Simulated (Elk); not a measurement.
A structure file:

```yaml
crystal:
  lattice:
    - [6.36968, 0.00000, 0.00000]
    - [0.00000, 6.36968, 0.00000]
    - [0.00000, 0.00000, 6.36968]
  atoms:
    - { symbol: Sm, position: [0.50000, 0.00000, 0.00000] }
    - { symbol: Bi, position: [0.00000, 0.00000, 0.00000] }
    - { symbol: Sm, position: [0.50000, 0.50000, 0.50000] }
    - { symbol: Bi, position: [0.00000, 0.50000, 0.50000] }
    - { symbol: Sm, position: [0.00000, 0.00000, 0.50000] }
    - { symbol: Bi, position: [0.50000, 0.00000, 0.50000] }
    - { symbol: Sm, position: [0.00000, 0.50000, 0.00000] }
    - { symbol: Bi, position: [0.50000, 0.50000, 0.00000] }
```

**Characterise the structure given above.**

The formula is SmBi. It takes space group Fm-3m (No. 225) on a face-centred cubic lattice. Its structure type: rock salt (NaCl type). Atoms per cell: 8 (4 Sm, 4 Bi). Each Sm has six Bi in an octahedral arrangement at 3.18 Å. Bi sits among six Sm in an octahedral arrangement at 3.18 Å. The bonds build a three-dimensional framework.

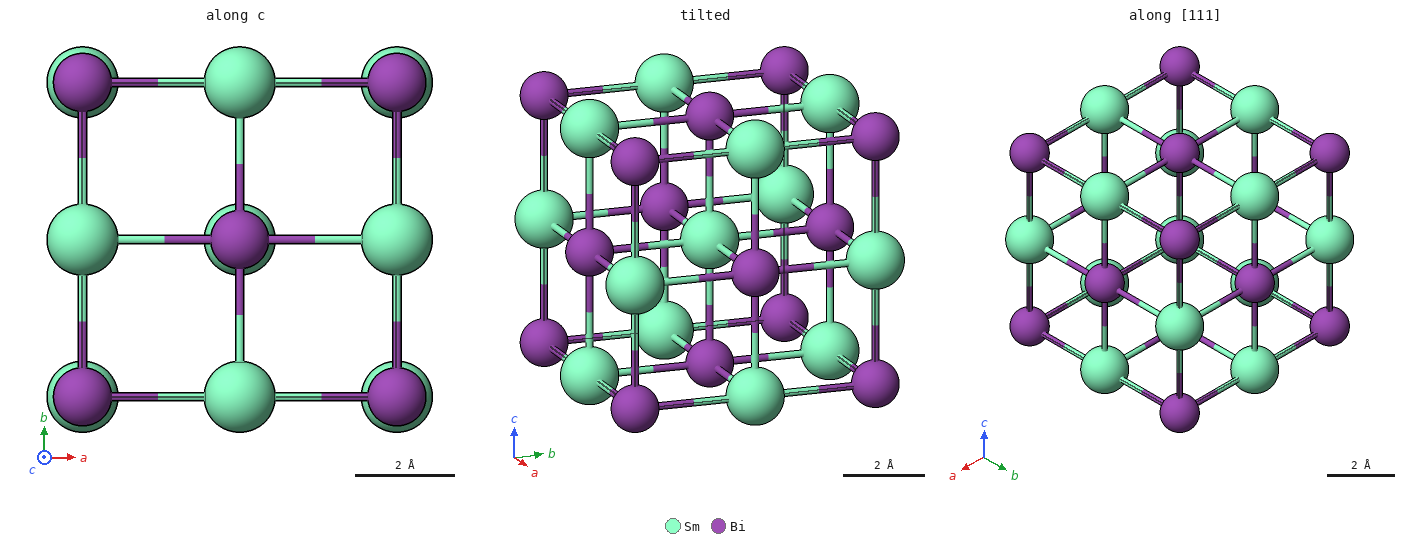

A ball-and-stick picture of a crystal structure, seen along the c axis, slightly off an axis and along [111]. The parallelepiped is the conventional unit cell.

The structure comes from a structure listed in the Materials Project. The cell was then strained or its atoms displaced on purpose. It was run through Elk as a DFT input.

The Elk run behind this (2 atoms in its input) took 3.3 min of wall time on one thread (processor not recorded).
